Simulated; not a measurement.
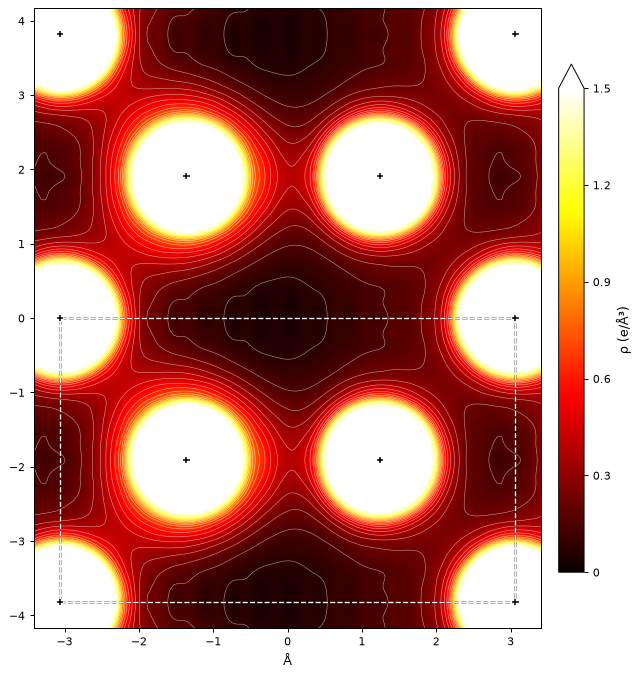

The valence electron density on a plane through atoms (crosses mark nuclei in the plane).

The calculation used DFT PBE, scalar-relativistic, plane waves, PAW.

Candidates:
A. Ni₃Te₂, a = 6.13 Å, b = 3.82 Å, c = 7.57 Å, α = 90.00°, β = 91.44°, γ = 90.00°. Space group P2₁/m; computed without spin polarisation.
B. LuPd₃, a = 4.09 Å, b = 4.09 Å, c = 4.09 Å, α = 90.00°, β = 90.00°, γ = 90.00°. Space group Pm-3m; computed without spin polarisation.
C. HfRu, a = 3.25 Å, b = 3.25 Å, c = 3.25 Å, α = 90.00°, β = 90.00°, γ = 90.00°. Space group Pm-3m; computed without spin polarisation.

Q: Which candidate gave the map?

A: Candidate A: Ni₃Te₂ on the (001) plane of the conventional cell, which holds Ni and Te. Ni–Te (2.56 Å): the density is about 0.43 e/Å³ at the midpoint. Ni–Te (2.61 Å): the density is about 0.41 e/Å³ at the midpoint.

Time and hardware: 3 timed runs behind this (PBE single point; inputs of 2 to 10 atoms) took 25 to 65 s of wall time each, on 1 to 8 threads of Arm Neoverse V1 (where recorded). Some hosts were shared, and the program was a development build.
